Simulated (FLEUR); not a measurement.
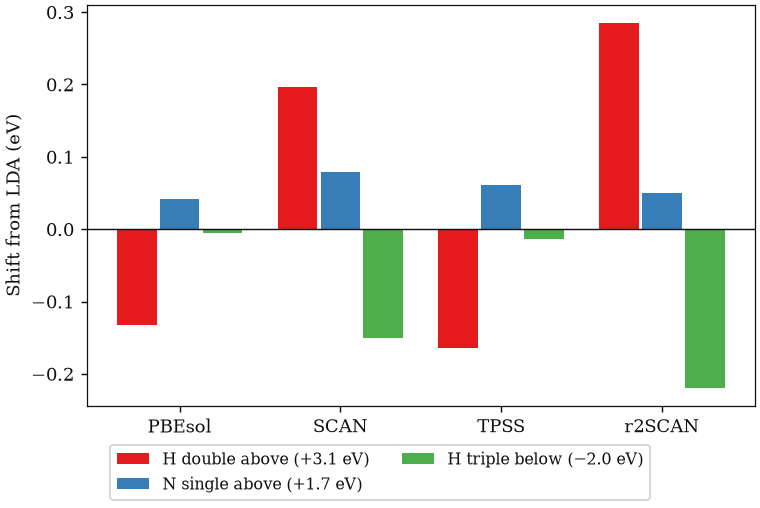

Levels near the Fermi level of bcc Sb, space group Im-3m (No. 229), 1 atom in the primitive cell (cubic a = 3.743 Å), a metal, by five methods on one cell, as shifts from LDA. Each level is counted from the Fermi level of its run and named by k point, degeneracy (spin aside) and side; the legend gives its LDA energy.

**Which method departs most from LDA, and how?**

r2SCAN: it moves H double above by +0.29 eV, N single above by +0.05 eV and H triple below by −0.22 eV.

```
method  H double above (eV)  N single above (eV)  H triple below (eV)
   LDA                 3.07                 1.72                −2.03
PBEsol                 2.93                 1.76                −2.04
  SCAN                 3.26                 1.80                −2.18
  TPSS                 2.90                 1.78                −2.05
r2SCAN                 3.35                 1.77                −2.25
```

Settings. LDA: all-electron, 10×10×10 k mesh, Fermi-Dirac smearing of 0.05 eV (FLEUR MaX-R8.1 (later development tree)). PBEsol: all-electron, 10×10×10 k mesh, Fermi-Dirac smearing of 0.05 eV (FLEUR). SCAN: all-electron, 10×10×10 k mesh, Fermi-Dirac smearing of 0.05 eV (FLEUR MaX-R8.1 (later development tree)). TPSS: all-electron, 10×10×10 k mesh, Fermi-Dirac smearing of 0.05 eV (FLEUR). r2SCAN: all-electron, 10×10×10 k mesh, Fermi-Dirac smearing of 0.05 eV (FLEUR). No run carries moments or holds spin-orbit coupling.

Spin-orbit coupling is left out, which matters for Sb. This isn't the form of Sb at room conditions, which is rhombohedral. SCAN, TPSS and r2SCAN: the meta-GGA is that of a development version, with a GGA for the radial functions and cores and without core tails. The Fermi levels are those of this mesh and smearing.

Wall time of the runs: LDA band structure, 15 s; PBEsol band structure, 17 s; TPSS band structure, 24 s; r2SCAN band structure, 26 s; SCAN band structure, 28 s. They ran on one thread of Arm Neoverse V1 or Arm Neoverse V2. Launch command: `inpgen -f crystal.txt -profile fastHighL; fleur_MPI; fleur_MPI (bands)`. This isn't a like-for-like benchmark. The hosts were shared with other jobs.
